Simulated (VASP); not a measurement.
**Run report: MgTe, optical-spectrum calculation (part 3 of 3)**

The same run, continued: MgTe (P6₃mc, 4 atoms in the cell); Kohn-Sham DFT of a periodic cell, PBEsol, VASP PAW PBE potentials, recommended, no spin polarisation (VASP 6.6.1); cutoff 520 eV, 7×7×4 k-mesh, Gaussian smearing of 0.02 eV. The structure derives from an entry of the Crystallography Open Database.

Geometry of the input (Å; fractional positions):
```
4.5200  0.0000  0.0000
-2.2600  3.9144  0.0000
0.0000  0.0000  7.3300
Te 0.6667  0.3333  0.8850
Te 0.3333  0.6667  0.3850
Mg 0.6667  0.3333  0.5000
Mg 0.3333  0.6667  0.0000
```

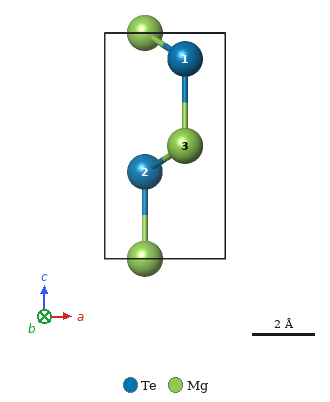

Figure 1. The structure as given in the input (ball-and-stick view of the cell of the calculation, along the b axis; atoms are numbered from 1 in the order of the input).

## Parts of OUTCAR, continued
```
  frequency dependent IMAGINARY DIELECTRIC FUNCTION (independent particle, no local field effects) current-current
     E(ev)      X         Y         Z        XY        YZ        ZX
  --------------------------------------------------------------------------------------------------------------
     0.00000    13.66306    13.66306    13.94520    -0.00000    -0.00000    -0.00000
     0.37834     1.38299     1.38299     1.41245    -0.00000    -0.00000    -0.00000
     0.75668     0.71802     0.71802     0.73487    -0.00000    -0.00000    -0.00000
     1.13501     0.51133     0.51133     0.52561    -0.00000    -0.00000    -0.00000
     1.51335     0.42422     0.42422     0.44014    -0.00000    -0.00000    -0.00000
     1.89169     0.39540     0.39540     0.42205    -0.00000    -0.00000    -0.00000
     2.27003     0.44180     0.44180     0.64176    -0.00000    -0.00000    -0.00000
     2.64837     1.23776     1.23776     0.56896    -0.00000    -0.00000    -0.00000
     3.02670     0.63400     0.63400     0.78868    -0.00000    -0.00000    -0.00000
     3.40504     5.48104     5.48104     2.29409    -0.00000    -0.00000    -0.00000
     3.78338     6.49012     6.49012    10.23458    -0.00000     0.00000     0.00000
     4.16172    12.25587    12.25587    22.22311    -0.00000    -0.00000     0.00000
     4.54006    21.64394    21.64394    15.83369    -0.00000     0.00000    -0.00000
     4.91839     5.75638     5.75638     7.06420    -0.00000    -0.00000     0.00000
     5.29673    11.41701    11.41701    11.46086    -0.00000     0.00000     0.00000
     5.67507    15.87742    15.87742    10.65817     0.00000     0.00000     0.00000
     6.05341     9.60967     9.60967     7.29396    -0.00000     0.00000     0.00000
     6.43174     7.47386     7.47386     5.85440    -0.00000    -0.00000     0.00000
     6.81008     5.77085     5.77085     6.89615    -0.00000    -0.00000     0.00000
     7.18842     2.18767     2.18767     3.82117     0.00000     0.00000     0.00000
     7.56676     2.75101     2.75101     3.38778    -0.00000    -0.00000     0.00000
     7.94510     2.41261     2.41261     1.94890     0.00000     0.00000     0.00000
     8.32343     3.33452     3.33452     2.26643    -0.00000     0.00000    -0.00000
     8.70177     0.93033     0.93033     0.98941     0.00000    -0.00000     0.00000
     9.08011     1.05227     1.05227     1.71808     0.00000     0.00000     0.00000
     9.45845     1.05717     1.05717     1.02034    -0.00000     0.00000    -0.00000
     9.83679     0.98505     0.98505     1.23527    -0.00000     0.00000    -0.00000
    10.21512     0.84864     0.84864     0.55431     0.00000    -0.00000    -0.00000
    10.59346     0.53727     0.53727     0.81746    -0.00000     0.00000     0.00000
    10.97180     0.40036     0.40036     0.56951    -0.00000     0.00000    -0.00000
    11.35014     0.49829     0.49829     0.48851     0.00000    -0.00000    -0.00000
    11.72848     0.36136     0.36136     0.43397    -0.00000     0.00000    -0.00000
    12.10681     0.31445     0.31445     0.43436    -0.00000    -0.00000    -0.00000
    12.48515     0.50139     0.50139     0.37109    -0.00000    -0.00000    -0.00000
    12.86349     0.55155     0.55155     0.53193    -0.00000    -0.00000     0.00000
    13.24183     0.46064     0.46064     0.33599    -0.00000     0.00000     0.00000
    13.62017     0.34650     0.34650     0.26492     0.00000    -0.00000    -0.00000
    13.99850     0.27550     0.27550     0.24435     0.00000     0.00000    -0.00000
    14.37684     0.22660     0.22660     0.32634     0.00000    -0.00000     0.00000
    14.75518     0.25302     0.25302     0.29280     0.00000    -0.00000     0.00000
    15.13352     0.33108     0.33108     0.31636     0.00000    -0.00000     0.00000
    15.51186     0.26915     0.26915     0.17786     0.00000    -0.00000     0.00000
    15.89019     0.29028     0.29028     0.20104    -0.00000     0.00000     0.00000
    16.26853     0.18975     0.18975     0.18209     0.00000     0.00000     0.00000
    16.64687     0.16332     0.16332     0.14326     0.00000     0.00000     0.00000
    17.02521     0.14016     0.14016     0.16816    -0.00000     0.00000     0.00000
    17.40354     0.16417     0.16417     0.15264     0.00000     0.00000     0.00000
    17.78188     0.14364     0.14364     0.18455     0.00000     0.00000     0.00000
    18.16022     0.12446     0.12446     0.10579    -0.00000     0.00000     0.00000
    18.53856     0.15794     0.15794     0.15184     0.00000    -0.00000    -0.00000
    18.91690     0.11584     0.11584     0.14358     0.00000    -0.00000     0.00000
    19.29523     0.08941     0.08941     0.07618     0.00000     0.00000     0.00000
    19.67357     0.09214     0.09214     0.08847     0.00000    -0.00000     0.00000
    20.05191     0.08373     0.08373     0.06966    -0.00000     0.00000     0.00000
    20.43025     0.05669     0.05669     0.04664     0.00000     0.00000     0.00000
    20.80859     0.04051     0.04051     0.04356     0.00000     0.00000     0.00000
    21.18692     0.01958     0.01958     0.02270     0.00000     0.00000     0.00000
    21.56526     0.01153     0.01153     0.01050     0.00000     0.00000     0.00000
    21.94360     0.01303     0.01303     0.01231    -0.00000     0.00000     0.00000
    22.32194     0.00582     0.00582     0.00610     0.00000     0.00000     0.00000
    22.70028     0.00238     0.00238     0.00199     0.00000     0.00000     0.00000
    23.07861     0.00155     0.00155     0.00308     0.00000     0.00000     0.00000
    23.45695     0.00072     0.00072     0.00079     0.00000     0.00000     0.00000
    23.83529     0.00067     0.00067     0.00089     0.00000     0.00000     0.00000
    24.21363     0.00072     0.00072     0.00061     0.00000     0.00000     0.00000
    24.59197     0.00051     0.00051     0.00048     0.00000     0.00000     0.00000
    24.97030     0.00055     0.00055     0.00051     0.00000     0.00000     0.00000
    25.34864     0.00058     0.00058     0.00038     0.00000     0.00000     0.00000
    25.72698     0.00054     0.00054     0.00047     0.00000     0.00000     0.00000
    26.10532     0.00054     0.00054     0.00037     0.00000     0.00000     0.00000
    26.48366     0.00032     0.00032     0.00037     0.00000     0.00000     0.00000
    26.86199     0.00031     0.00031     0.00049     0.00000     0.00000     0.00000
    27.24033     0.00030     0.00030     0.00032     0.00000     0.00000     0.00000
    27.61867     0.00036     0.00036     0.00048     0.00000     0.00000     0.00000
    27.99701     0.00049     0.00049     0.00039     0.00000     0.00000     0.00000
    28.37534     0.00058     0.00058     0.00032     0.00000     0.00000     0.00000
    28.75368     0.00057     0.00057     0.00024     0.00000     0.00000     0.00000
    29.13202     0.00039     0.00039     0.00021     0.00000     0.00000     0.00000
    29.51036     0.00028     0.00028     0.00047     0.00000     0.00000     0.00000
    29.88870     0.00013     0.00013     0.00027     0.00000     0.00000     0.00000
    30.26703     0.00012     0.00012     0.00017     0.00000     0.00000     0.00000
    30.64537     0.00007     0.00007     0.00007     0.00000     0.00000     0.00000
    31.02371     0.00006     0.00006     0.00007     0.00000     0.00000     0.00000
    31.40205     0.00007     0.00007     0.00008     0.00000     0.00000     0.00000
    31.78039     0.00005     0.00005     0.00005     0.00000     0.00000     0.00000
    32.15872     0.00005     0.00005     0.00005     0.00000     0.00000     0.00000
    32.53706     0.00005     0.00005     0.00005     0.00000     0.00000     0.00000
    32.91540     0.00004     0.00004     0.00004     0.00000     0.00000     0.00000
    33.29374     0.00004     0.00004     0.00004     0.00000     0.00000     0.00000
    33.67208     0.00004     0.00004     0.00004     0.00000     0.00000     0.00000
    34.05041     0.00003     0.00003     0.00003     0.00000     0.00000     0.00000
    34.42875     0.00003     0.00003     0.00003     0.00000     0.00000     0.00000
    34.80709     0.00003     0.00003     0.00003     0.00000     0.00000     0.00000
    35.18543     0.00003     0.00003     0.00003     0.00000     0.00000     0.00000
    35.56377     0.00003     0.00003     0.00003     0.00000     0.00000     0.00000
    35.94210     0.00003     0.00003     0.00002     0.00000     0.00000     0.00000
    36.32044     0.00002     0.00002     0.00002     0.00000     0.00000     0.00000
    36.69878     0.00002     0.00002     0.00002     0.00000     0.00000     0.00000
    37.07712     0.00002     0.00002     0.00002     0.00000     0.00000     0.00000
    37.45546     0.00002     0.00002     0.00002     0.00000     0.00000     0.00000

  frequency dependent      REAL DIELECTRIC FUNCTION (independent particle, no local field effects) current-current
     E(ev)        X           Y           Z          XY          YZ          ZX
  --------------------------------------------------------------------------------------------------------------
     0.00000     6.16674     6.16674     6.27330    -0.00000     0.00000     0.00000
     0.37834     6.19813     6.19813     6.30701    -0.00000     0.00000     0.00000
     0.75668     6.29635     6.29635     6.41281    -0.00000     0.00000     0.00000
     1.13501     6.47140     6.47140     6.60286    -0.00000     0.00000     0.00000
     1.51335     6.74508     6.74508     6.90508    -0.00000     0.00000     0.00000
     1.89169     7.16440     7.16440     7.38985    -0.00000     0.00000     0.00000
     2.27003     7.87802     7.87802     8.44167    -0.00000     0.00000     0.00000
     2.64837     7.46627     7.46627     8.15465    -0.00000     0.00000     0.00000
     3.02670     9.79581     9.79581    10.47572    -0.00000     0.00000     0.00000
     3.40504    12.45784    12.45784     8.60478    -0.00000     0.00000     0.00000
     3.78338    11.89989    11.89989    15.37586    -0.00000     0.00000     0.00000
     4.16172    17.24651    17.24651    20.24683    -0.00000     0.00000     0.00000
     4.54006    -4.08120    -4.08120     1.68715    -0.00000    -0.00000    -0.00000
     4.91839     0.47329     0.47329     4.35601    -0.00000    -0.00000     0.00000
     5.29673     2.49850     2.49850    -3.20345     0.00000    -0.00000    -0.00000
     5.67507    -0.33685    -0.33685    -3.80923    -0.00000    -0.00000     0.00000
     6.05341    -1.27090    -1.27090     0.45409    -0.00000    -0.00000    -0.00000
     6.43174    -4.05465    -4.05465    -2.91277     0.00000    -0.00000    -0.00000
     6.81008    -4.05159    -4.05159    -4.45626     0.00000    -0.00000    -0.00000
     7.18842    -4.14522    -4.14522    -3.29242     0.00000     0.00000    -0.00000
     7.56676    -1.76979    -1.76979    -1.45164     0.00000    -0.00000    -0.00000
     7.94510    -3.27655    -3.27655    -2.60079     0.00000    -0.00000    -0.00000
     8.32343    -2.79530    -2.79530    -2.85287    -0.00000    -0.00000     0.00000
     8.70177    -2.41582    -2.41582    -1.98704     0.00000    -0.00000     0.00000
     9.08011    -1.69794    -1.69794    -1.59497    -0.00000     0.00000    -0.00000
     9.45845    -1.66495    -1.66495    -1.88551     0.00000     0.00000    -0.00000
     9.83679    -1.18444    -1.18444    -1.13021    -0.00000    -0.00000    -0.00000
    10.21512    -1.38065    -1.38065    -1.22056     0.00000    -0.00000    -0.00000
    10.59346    -0.80189    -0.80189    -0.75108     0.00000     0.00000    -0.00000
    10.97180    -0.94360    -0.94360    -0.79864     0.00000    -0.00000    -0.00000
    11.35014    -0.58776    -0.58776    -0.55248     0.00000    -0.00000    -0.00000
    11.72848    -0.48524    -0.48524    -0.61992     0.00000     0.00000     0.00000
    12.10681    -0.27486    -0.27486    -0.24086     0.00000     0.00000     0.00000
    12.48515    -0.18465    -0.18465    -0.25226     0.00000     0.00000     0.00000
    12.86349    -0.05219    -0.05219    -0.29992     0.00000    -0.00000     0.00000
    13.24183    -0.18693    -0.18693    -0.08014     0.00000     0.00000    -0.00000
    13.62017    -0.14220    -0.14220    -0.06742     0.00000    -0.00000    -0.00000
    13.99850    -0.04744    -0.04744     0.03184     0.00000    -0.00000    -0.00000
    14.37684    -0.07178    -0.07178     0.12506     0.00000    -0.00000     0.00000
    14.75518     0.04007     0.04007     0.16074     0.00000     0.00000    -0.00000
    15.13352     0.07448     0.07448     0.07232     0.00000    -0.00000    -0.00000
    15.51186     0.13492     0.13492     0.08649    -0.00000     0.00000     0.00000
    15.89019     0.15339     0.15339     0.21258     0.00000    -0.00000     0.00000
    16.26853     0.16614     0.16614     0.21850     0.00000     0.00000     0.00000
    16.64687     0.20509     0.20509     0.18844     0.00000    -0.00000    -0.00000
    17.02521     0.20491     0.20491     0.24352    -0.00000     0.00000    -0.00000
    17.40354     0.30104     0.30104     0.29450     0.00000    -0.00000    -0.00000
    17.78188     0.29801     0.29801     0.26132     0.00000    -0.00000     0.00000
    18.16022     0.35606     0.35606     0.36542     0.00000    -0.00000    -0.00000
    18.53856     0.35972     0.35972     0.36268     0.00000     0.00000     0.00000
    18.91690     0.34061     0.34061     0.31791     0.00000    -0.00000    -0.00000
    19.29523     0.42407     0.42407     0.37351     0.00000    -0.00000    -0.00000
    19.67357     0.42568     0.42568     0.44589     0.00000    -0.00000    -0.00000
    20.05191     0.43250     0.43250     0.42237     0.00000    -0.00000    -0.00000
    20.43025     0.45590     0.45590     0.47407     0.00000     0.00000    -0.00000
    20.80859     0.46618     0.46618     0.46102     0.00000    -0.00000    -0.00000
    21.18692     0.49530     0.49530     0.50922     0.00000    -0.00000    -0.00000
    21.56526     0.52249     0.52249     0.53652     0.00000    -0.00000    -0.00000
    21.94360     0.54497     0.54497     0.54517     0.00000    -0.00000    -0.00000
    22.32194     0.56828     0.56828     0.57146     0.00000    -0.00000    -0.00000
    22.70028     0.58931     0.58931     0.59273     0.00000    -0.00000    -0.00000
    23.07861     0.60870     0.60870     0.60978     0.00000    -0.00000    -0.00000
    23.45695     0.62589     0.62589     0.62830     0.00000    -0.00000    -0.00000
    23.83529     0.64159     0.64159     0.64414     0.00000    -0.00000    -0.00000
    24.21363     0.65579     0.65579     0.65820     0.00000    -0.00000    -0.00000
    24.59197     0.66898     0.66898     0.67140     0.00000    -0.00000    -0.00000
    24.97030     0.68116     0.68116     0.68345     0.00000    -0.00000    -0.00000
    25.34864     0.69258     0.69258     0.69488     0.00000    -0.00000    -0.00000
    25.72698     0.70327     0.70327     0.70547     0.00000    -0.00000    -0.00000
    26.10532     0.71317     0.71317     0.71540     0.00000    -0.00000    -0.00000
    26.48366     0.72278     0.72278     0.72504     0.00000    -0.00000    -0.00000
    26.86199     0.73189     0.73189     0.73376     0.00000    -0.00000    -0.00000
    27.24033     0.74035     0.74035     0.74213     0.00000    -0.00000    -0.00000
    27.61867     0.74843     0.74843     0.75031     0.00000    -0.00000    -0.00000
    27.99701     0.75620     0.75620     0.75779     0.00000    -0.00000    -0.00000
    28.37534     0.76344     0.76344     0.76518     0.00000    -0.00000    -0.00000
    28.75368     0.77013     0.77013     0.77177     0.00000    -0.00000    -0.00000
    29.13202     0.77671     0.77671     0.77852     0.00000    -0.00000    -0.00000
    29.51036     0.78274     0.78274     0.78467     0.00000    -0.00000    -0.00000
    29.88870     0.78896     0.78896     0.79082     0.00000    -0.00000    -0.00000
    30.26703     0.79476     0.79476     0.79626     0.00000    -0.00000    -0.00000
    30.64537     0.80039     0.80039     0.80191     0.00000    -0.00000    -0.00000
    31.02371     0.80571     0.80571     0.80719     0.00000    -0.00000    -0.00000
    31.40205     0.81081     0.81081     0.81227     0.00000    -0.00000    -0.00000
    31.78039     0.81571     0.81571     0.81711     0.00000    -0.00000    -0.00000
    32.15872     0.82040     0.82040     0.82177     0.00000    -0.00000    -0.00000
    32.53706     0.82491     0.82491     0.82625     0.00000    -0.00000    -0.00000
    32.91540     0.82924     0.82924     0.83054     0.00000    -0.00000    -0.00000
    33.29374     0.83341     0.83341     0.83468     0.00000    -0.00000    -0.00000
    33.67208     0.83742     0.83742     0.83865     0.00000    -0.00000    -0.00000
    34.05041     0.84128     0.84128     0.84248     0.00000    -0.00000    -0.00000
    34.42875     0.84500     0.84500     0.84618     0.00000    -0.00000    -0.00000
    34.80709     0.84859     0.84859     0.84973     0.00000    -0.00000    -0.00000
    35.18543     0.85205     0.85205     0.85317     0.00000    -0.00000    -0.00000
    35.56377     0.85538     0.85538     0.85648     0.00000    -0.00000    -0.00000
    35.94210     0.85861     0.85861     0.85968     0.00000    -0.00000    -0.00000
    36.32044     0.86172     0.86172     0.86276     0.00000    -0.00000    -0.00000
    36.69878     0.86473     0.86473     0.86575     0.00000    -0.00000    -0.00000
    37.07712     0.86764     0.86764     0.86864     0.00000    -0.00000    -0.00000
    37.45546     0.87045     0.87045     0.87143     0.00000    -0.00000    -0.00000
```

## CONTCAR
```
MgTe
   1.00000000000000
     4.5199999999999996    0.0000000000000000    0.0000000000000000
    -2.2599999999999998    3.9144348250999998    0.0000000000000000
     0.0000000000000000    0.0000000000000000    7.3300000000000001
  Te              Mg
     2     2
Direct
     0.6666666667000030    0.3333333332999970    0.8849999999999980
     0.3333333332999970    0.6666666667000030    0.3849999999999980
     0.6666666667000030    0.3333333332999970    0.5000000000000000
     0.3333333332999970    0.6666666667000030    0.0000000000000000

  0.00000000E+00  0.00000000E+00  0.00000000E+00
  0.00000000E+00  0.00000000E+00  0.00000000E+00
  0.00000000E+00  0.00000000E+00  0.00000000E+00
  0.00000000E+00  0.00000000E+00  0.00000000E+00
```

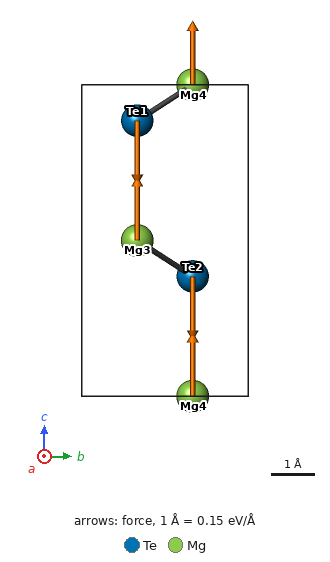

Figure 2. Forces on the atoms as orange arrows (ball-and-stick view of the cell of the calculation, along the a axis; atoms are numbered from 1 in the order of the input). The largest act on Te1, Te2 (0.23 eV/Å); Mg3, Mg4 (0.23 eV/Å). The geometry is not a stationary point of this energy.

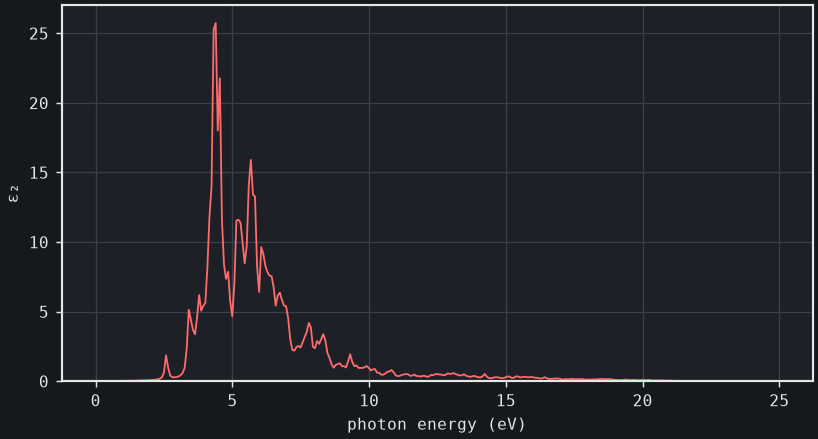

Figure 3. Imaginary part of the dielectric function (first component that the program prints). The highest peak, 25.7, lies at 4.39 eV.

Launch command: `mpirun -np 1 vasp_std > vasp.out`.
